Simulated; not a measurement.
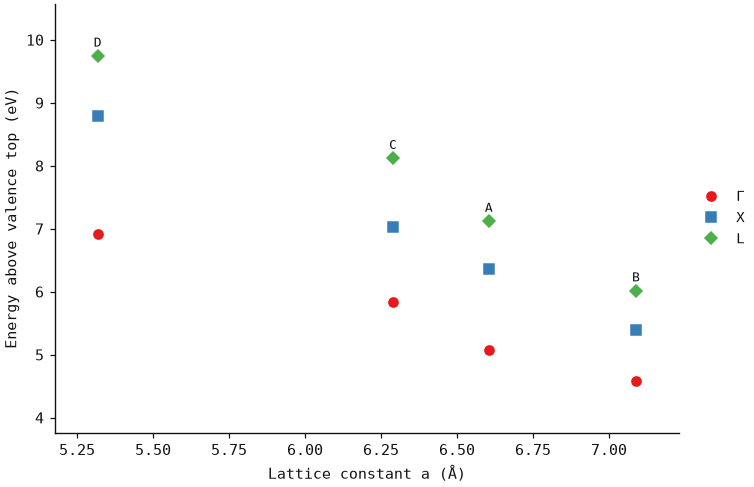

Lowest conduction level at each named k point, counted from the valence-band top at Γ, for four rocksalt crystals against the lattice constant, each in a cell relaxed with r2SCAN. All by the program with r2SCAN, without spin-orbit coupling, no moments; potentials: built-in PAW set.

Question: Which letter is which compound? They are KF, KCl, KBr and KI.

Answer: A is KBr; B is KI; C is KCl; D is KF.

Question: How does the value at Γ change from F to I?

Answer: KF 6.91, KCl 5.83, KBr 5.07 and KI 4.59 eV: it falls at each step to the heavier element.

Question: With the valence top at Γ, which of these have their lowest conduction level there too?

Answer: KF, KCl, KBr and KI (direct among these points).

| compound | a (Å) | k mesh | Γ (eV) | X (eV) | L (eV) |
| --- | --- | --- | --- | --- | --- |
| KF | 5.318 | 8×8×8 | 6.91 | 8.79 | 9.75 |
| KCl | 6.290 | 8×8×8 | 5.83 | 7.02 | 8.12 |
| KBr | 6.605 | 6×6×6 | 5.07 | 6.36 | 7.12 |
| KI | 7.089 | 6×6×6 | 4.59 | 5.40 | 6.02 |

The PAW data sets were made with another functional. LDA, GGA and most meta-GGA functionals understate gaps. Spin-orbit coupling is left out, which matters for I and Br.

Run times: 4 timed runs behind this (r2SCAN single point; inputs of 2 atoms) took 1.4 to 3.2 s of wall time each, on 2 to 4 threads of Arm Neoverse V1 (where recorded). Launch command of the longest: `dft run input.yaml --threads 2 --pin off --max-ram 2211MiB --backend cpu --events-out ev --progress --plain --runs-dir out`. Some hosts were shared, and the program was a development build.
